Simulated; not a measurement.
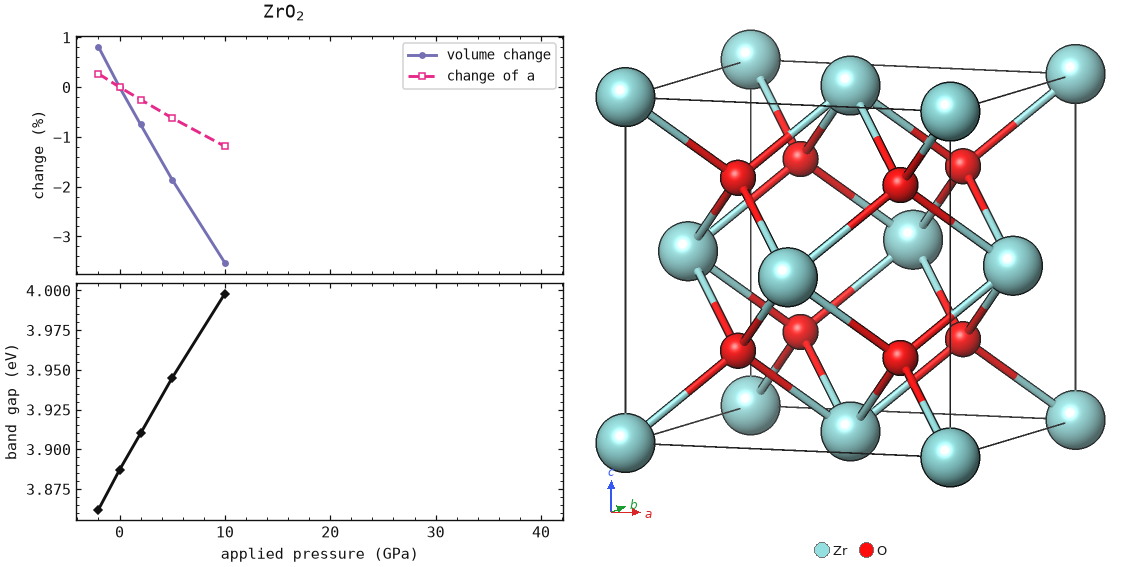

The picture above shows the volume change, band gap and change of a against applied pressure for ZrO₂, space group Fm-3m (No. 225). The conventional cell is drawn beside the plot.

Cell as given: a = 3.599 Å, b = 3.599 Å, c = 3.599 Å, α = 60.00°, β = 60.00°, γ = 60.00°; 3 atoms.

Computed with an electronic-structure code: volume, enthalpy and cell of a crystal along a series of hydrostatic pressures at zero temperature, keeping its symmetry; changes are against the given cell; the k mesh follows the cell and the gap; plane waves with PAW datasets, Γ-centred k mesh. Level: r2SCAN, no spin polarisation.

```csv
setting,value
wave cutoff,500 eV
occupations,Gaussian
k mesh at zero pressure,8×8×8
smearing width at zero pressure,0.02 eV
```

The change of b equals the change of a; the change of c equals the change of a.

The points at applied pressure 20 GPa and 40 GPa are left out of the plot. What values does the calculation give there?

```
applied pressure (GPa)  volume change (%)  band gap (eV)  change of a (%)
                    20              -6.53          4.093            -2.23
                    40             -11.40          4.248            -3.95
```

Time and hardware: 7 timed runs behind this (inputs of 3 atoms) needed 5.5 to 9.9 s of wall time each (median 8.8 s), on one thread of Arm Neoverse V1 or Arm Neoverse V2. For example: r2SCAN cell relaxation, 9.8 s. The hosts were shared with other jobs. The program was a development build.
